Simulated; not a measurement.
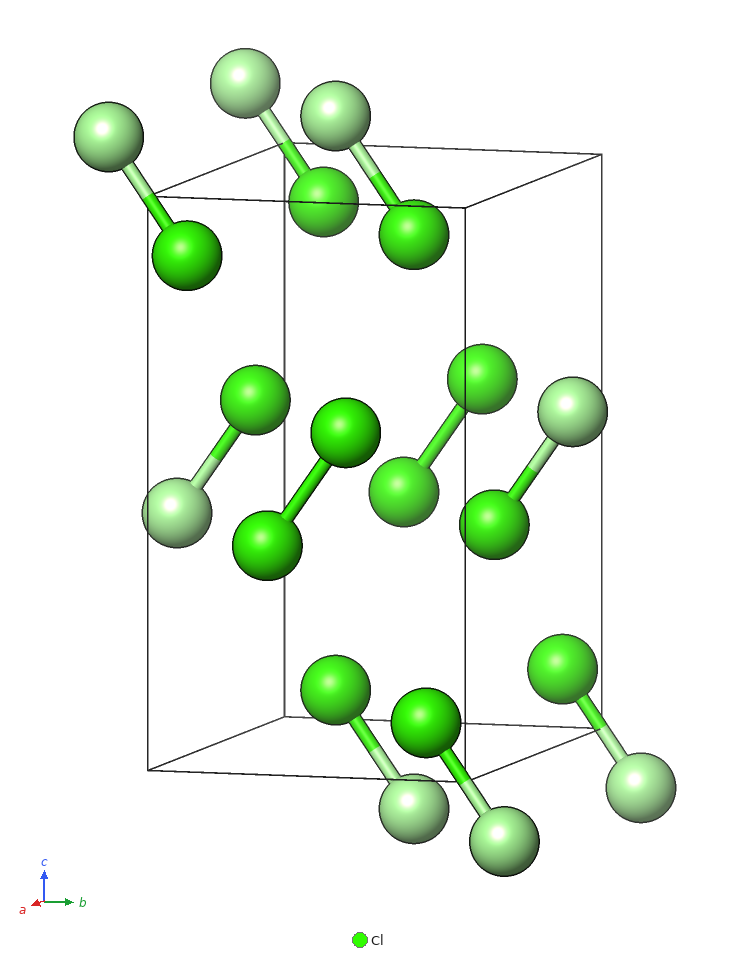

Shown here is a ball-and-stick view of the crystal, taken slightly off an axis. Thin lines show the conventional unit cell, with boundary atoms drawn in all their periodic places. Atoms of adjacent cells appear where they bond to atoms in the box, in fainter colours.

How many atoms count towards one cell?

8 (chlorine), counting shared atoms by their share.

What kind of lattice is this?

Base-centred orthorhombic.

What space-group symmetry does the structure have?

Cmce (No. 64), with Cl on 8f.

What are the neighbours of Cl?

One Cl.

How do the bonded atoms link up through the crystal?

The bonds build separate Cl2 groups.

Provenance: a measured structure from the Crystallography Open Database. The cell was then strained or its atoms displaced on purpose. It was run through an electronic-structure code as a DFT input.

At this level of theory the cell isn't at rest (force components up to 0.9 eV/Å), so its distances can differ from those at equilibrium, the more so the softer the solid.

Cost: the r2SCAN single point behind this (4 atoms in its input) took 34 s on one thread (processor not recorded). The command was `dft run input.yaml --threads 1 --pin off --max-ram 1331MiB --backend cpu --events-out ev --progress --plain --runs-dir out`. The program was a development build.
